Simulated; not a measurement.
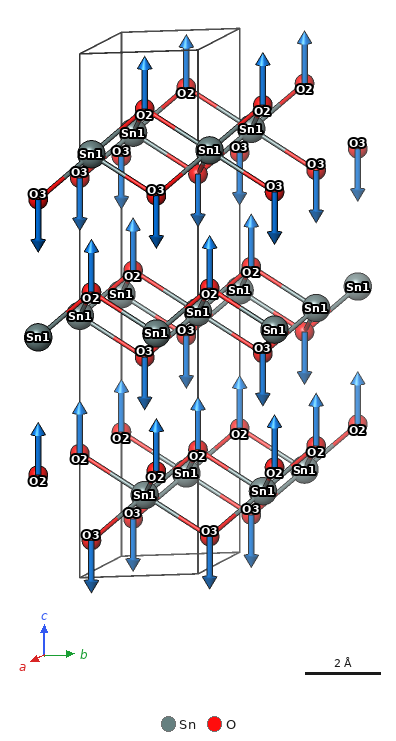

A symmetric starting cell of SnO₂. The blue arrows show how the atoms are displaced (without the part that the change of the cell carries along), magnified 20 times. Besides, the cell is strained by −0.4 % along c and −3.4 % across it (volume −7.1 %). A ball-and-stick model of the conventional cell (3 times the calculation's cell), repeated 2 × 2 × 1 with one cell outlined, seen slightly off an axis. Lengths and directions refer to the drawn axes.

These are results of DFT PBE, scalar-relativistic, plane waves, PAW, not measurements. Set-up: plane-wave cutoff 420 eV; k-point mesh 12 × 12 × 12; occupations gaussian; smearing width 0.02 eV; no spin polarisation.

> Describe the displacements and the computed response.

The O atoms are displaced by 0.07 Å relative to the cell: O3 0.07 Å along −c. No relaxation follows. The starting cell wasn't computed here and needn't be at equilibrium, so the pressure needn't be due to the change alone. Among the bonded contacts that change: O–Sn 2.125 → 2.105 Å. The space group stays R-3m (No. 166). The pressure is 6.7 GPa (not all of it need come from the change, since the unchanged cell can be under pressure at this level too). The principal stresses (compression positive) are −2.4 GPa along c and 11.2 GPa across it. The largest forces, 0.47 eV/Å, act on O2 and O3; on O3 it points along +c. The forces point straight back along the displacements (cosine −1.00).

Cost: the PBE single point behind this (3 atoms in its input) took 15 s of wall time on one thread (processor not recorded). Launch command: `dft run input.yaml --threads 1 --pin off --max-ram 1331MiB --backend cpu --events-out ev --progress --plain --runs-dir out`. The program was a development build.
